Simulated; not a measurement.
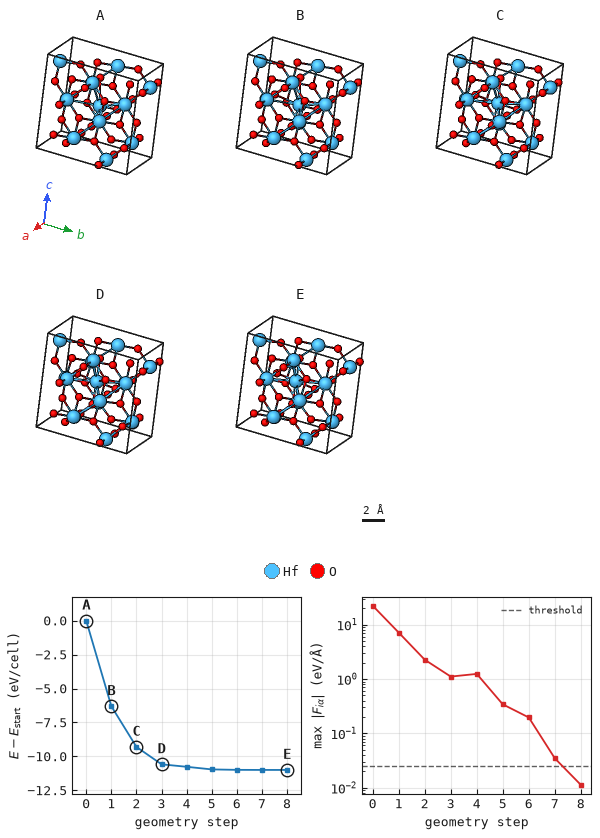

Frames of a relaxation of a defect cell of composition Hf17O32, marked on the history of the run. The picture is a ball-and-stick view of the cell of the calculation (origin shifted), seen slightly off an axis.

Case: Hf interstitial, charge +0, atoms relaxed at the host's cell.

All numbers below come from DFT PBEsol, scalar-relativistic, plane waves, PAW. Set-up: plane-wave cutoff 420 eV; k-point mesh 2 × 2 × 2; occupations gaussian; smearing width 0.01 eV; mesh shifted by (0.5, 0.5, 0.5); no spin polarisation; atoms relaxed in a fixed cell; force threshold 0.025 eV/Å; at most 45 steps.

### What happens along the run?

After 8 geometry steps the energy has fallen by 10.994 eV per cell of the calculation. The largest force component goes from 22 to 0.011 eV/Å. The largest move is that of a Hf atom, 0.56 Å roughly along [1 −1 1]. By element the largest moves are Hf 0.56 Å, O 0.49 Å. The lattice vectors keep their values. Among the contacts that change: Hf–Hf 1.957 → 2.772 Å, Hf–O 2.913 → 2.197 Å, Hf–O 2.683 → 2.198 Å, Hf–O 1.786 → 2.223 Å. New near contacts form: Hf–O (2.91 → 2.20 Å). Bond angles that change, for instance: Hf–O–Hf 113.8° → 84.4°, Hf–O–Hf 103.4° → 84.4°, Hf–O–Hf 59.2° → 78.0°. From step 0 to 1: a Hf atom moves most (0.19 Å), energy −6.300 eV per cell of the calculation. From step 1 to 2: a Hf atom moves most (0.20 Å), energy −2.997 eV per cell of the calculation. From step 2 to 3: a Hf atom moves most (0.20 Å), energy −1.282 eV per cell of the calculation. From step 3 to 8: an O atom moves most (0.17 Å), energy −0.415 eV per cell of the calculation.

```csv
step,"E − E(0), meV/atom","largest force component, eV/Å"
0,0.00,22.3283
1,-128.58,7.1579
2,-189.73,2.2690
3,-215.89,1.1104
4,-219.62,1.2439
5,-223.56,0.3428
6,-224.22,0.1965
7,-224.35,0.0349
8,-224.36,0.0113
```

Timing: the PBEsol relaxation behind this (49 atoms in its input) needed 6.1 min of wall time on 4 threads of AMD EPYC 9B14 (Zen 4), with a peak memory of 4.4 GiB. Launch command: `dft run input.yaml --threads 4 --pin off --max-ram 10240MiB --backend cpu --events-out ev --progress --plain --runs-dir out`. The machine was shared, so the time is rough. The program was a development build.
